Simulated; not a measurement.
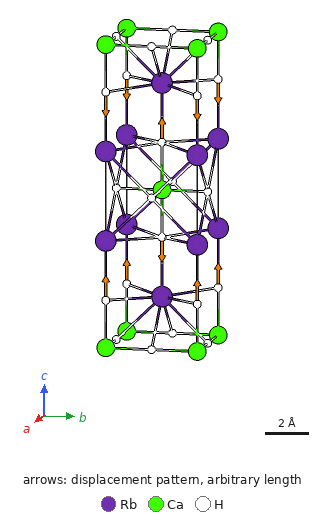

One vibrational mode of solid Rb2CaH4 at the zone centre. The orange arrows are the displacements of the atoms (eigenvector over the root of the mass), of arbitrary overall length and sign. A ball-and-stick model of the conventional cell (2 times the calculation's cell), seen slightly off an axis. Lengths and directions refer to the drawn axes.

These are results of an electronic-structure code, DFT PBEsol, scalar-relativistic, plane waves, PAW, not measurements. Set-up: plane-wave cutoff 420 eV; k-point mesh 8 × 8 × 8; occupations gaussian; smearing width 0.05 eV; no spin polarisation.

Frequencies are those without the non-analytic (LO–TO) term.

Question: What mode is this, and where does it lie in the spectrum?

Answer: This is the A₁g mode at 28.6 THz, optical level 11 of 12, counted from below, Raman-active by symmetry. The Rb and Ca and H (4c) atoms stay at rest; all motion is along c; atoms of one kind move against one another, with no net shift of their sublattice; it stretches the Ca–H bonds (2.28 Å).

The PBEsol phonon run behind this needed 96 s (wall time) on 2 threads of Arm Neoverse V2, with a peak memory of 0.78 GiB. Launch command: `dft run input.yaml --threads 2 --pin off --max-ram 5120MiB --backend cpu --events-out ev --progress --plain --runs-dir out`. The host was shared, and the program was a development build.
